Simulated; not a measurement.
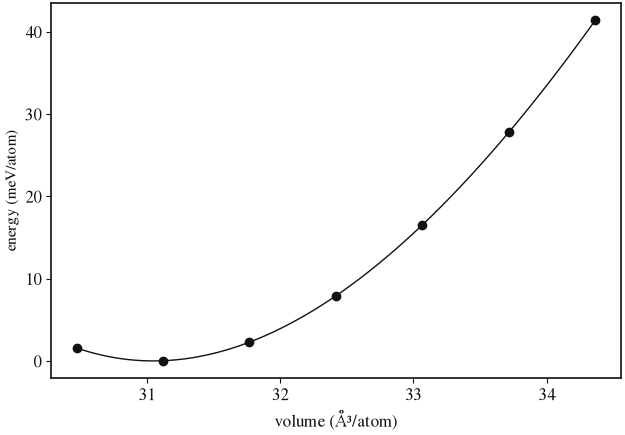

The figure shows the energy against volume for Pb, space group C2/m (No. 12).

The given structure:
```cif
data_structure
_symmetry_space_group_name_H-M 'P 1'
_symmetry_Int_Tables_number 1
_cell_length_a 3.5067
_cell_length_b 3.5067
_cell_length_c 6.4519
_cell_angle_alpha 106.506
_cell_angle_beta 106.506
_cell_angle_gamma 59.886
_cell_volume 64.84
loop_
_atom_site_label
_atom_site_type_symbol
_atom_site_fract_x
_atom_site_fract_y
_atom_site_fract_z
_atom_site_occupancy
Pb1 Pb 0.90851 0.90851 0.72629 1
Pb2 Pb 0.09149 0.09149 0.27371 1
```

Method: plane-wave DFT, no spin polarisation; energies at scaled volumes of the given cell, shape and fractions fixed, counted from the fit's minimum, third-order Birch-Murnaghan fit. Level: PBEsol.

- k mesh: 9×9×5
- occupations: Fermi–Dirac
- smearing width: 0.05 eV
- potentials: built-in PAW
- wave cutoff: 420 eV
- density cutoff: 1680 eV

This calculation gives: equilibrium volume 31.05 Å³/atom and bulk modulus 45.6 GPa.

Now the level changes from PBEsol to HSE06. The second calculation uses k mesh 6×6×4. How do these quantities change?

The equilibrium volume rises from 31.05 to 32.42 Å³/atom (+4.4 %) and the bulk modulus falls from 45.6 to 40.2 GPa (−12 %).

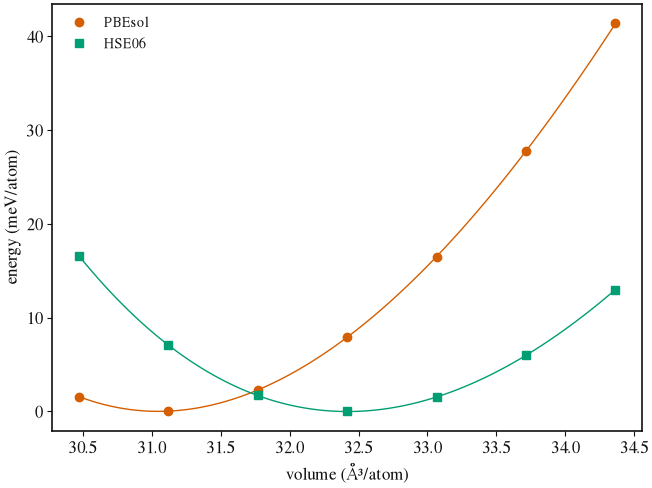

The two results together.

For PBEsol, limits of the calculation: spin-orbit coupling left out, heavy elements; the atomic fractions, and in a volume scan the shape, are frozen while scaling, which makes layered, chain and framework solids too stiff.

For HSE06, limits of the calculation: coarse k mesh; spin-orbit coupling left out, heavy elements; the atomic fractions, and in a volume scan the shape, are frozen while scaling, which makes layered, chain and framework solids too stiff.

V0 and the bulk modulus come from third-order Birch–Murnaghan fits.

Wall time of the runs with 2 atoms in the input: PBEsol single point (7 runs), 5.7 to 9.5 s each on 2 threads; HSE06 single point (7 runs), 21 to 37 s each on one NVIDIA H100 GPU, with 2 threads; PBEsol equation of state, 49 s on 2 threads; HSE06 equation of state, 3.4 min on 2 threads. They ran on 2 threads of AMD EPYC 7R13 (Zen 3) or Intel Xeon at 2.5 GHz (Skylake/Cascade Lake), plus one NVIDIA H100 GPU for 7 of the runs. The times give a sense of scale, and aren't a controlled comparison. The hosts were shared, and the program was a development build.
